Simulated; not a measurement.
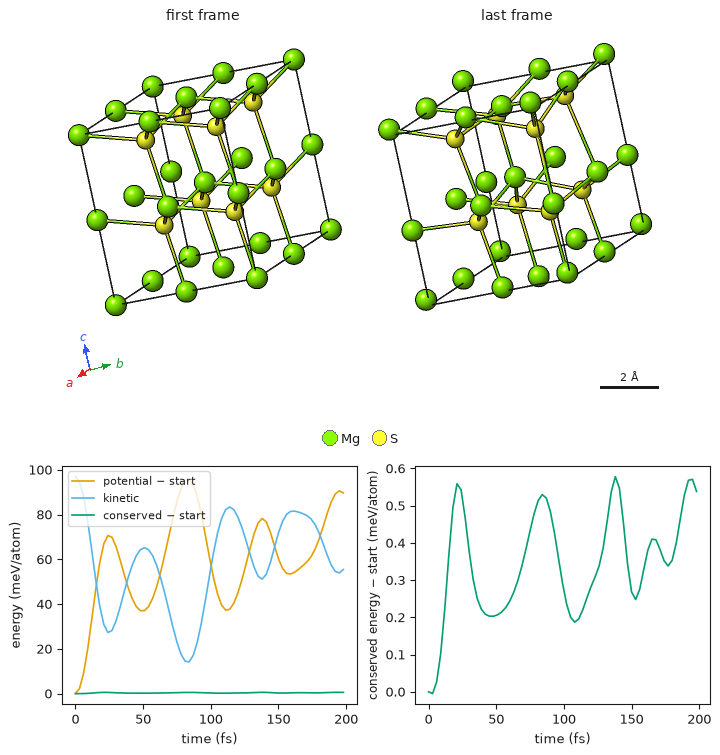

A Born-Oppenheimer molecular dynamics run of a 16-atom cell of MgS (set up in F-43m), 198 fs long. The picture is a ball-and-stick view of the reduced simulation cell, seen slightly off an axis. Bonds to atoms that aren't drawn are left out. Lengths and directions refer to the drawn axes.

All numbers below come from DFT PBE, scalar-relativistic, plane waves, PAW. Run with plane-wave cutoff 420 eV; k-point mesh 2 × 2 × 2; Fermi-Dirac smearing 0.0689 eV; volume 1.02 times that of the reference cell; Nosé-Hoover thermostat (NVT); set temperature 800 K; time step 3 fs.

**Is this trajectory numerically sound?**

The conserved quantity stays between −0.0048 and 0.58 meV per atom of its start. A straight-line fit has a slope that amounts to +0.21 meV per atom over 198 fs (0.4 % of the mean kinetic energy), and the ripple about it is 0.6 % of the kinetic energy's fluctuation. With a drift under 2 % and a ripple under 7 %, the integration is accurate. The mean temperature in the second half is 569 K (standard deviation 90 K). The potential energy in the second half lies on average 62.5 meV per atom above the first frame. The mean pressure there is 0.6 GPa.

The PBE dynamics run behind this (16 atoms in its input) took 63 s of wall time on 4 threads of Intel Xeon 6975P-C (Granite Rapids), with a peak memory of 0.89 GiB. Launch command: `dft run input.yaml --threads 4 --pin off --max-ram 5120MiB --backend cpu --events-out ev --progress --plain --runs-dir out`. The host was shared, so the time is rough. The program was a development build.
